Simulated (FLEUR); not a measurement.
System: Si (space group P6_3/mmc).

Method: all-electron LAPW DFT, no spin polarisation; energies at scaled volumes of the given cell, shape and fractions fixed, counted from the fit's minimum, third-order Birch-Murnaghan fit (FLEUR MaX-R8.1 (later development tree)). All runs: no spin polarisation.

```
       setting         value
        k mesh         8×8×4
   occupations   Fermi–Dirac
smearing width       0.05 eV
    potentials  all electron
```

What does the calculation give for the energy against volume, with one curve for each functional? The cases: r2SCAN; LDA.

The fitted equilibrium volumes, smallest first, are LDA 19.660, r2SCAN 20.174 Å³/atom. The fitted bulk moduli, smallest first, are r2SCAN 96.4, LDA 96.6 GPa.

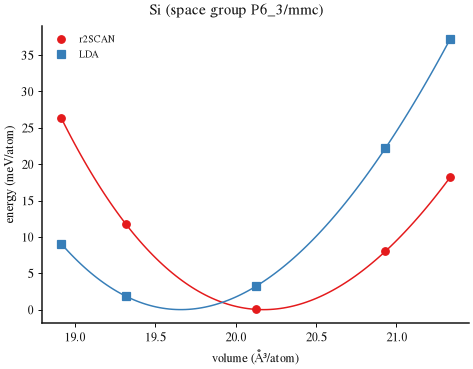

Keep in mind: the atomic fractions, and in a volume scan the shape, are frozen while scaling, which makes layered, chain and framework solids too stiff.
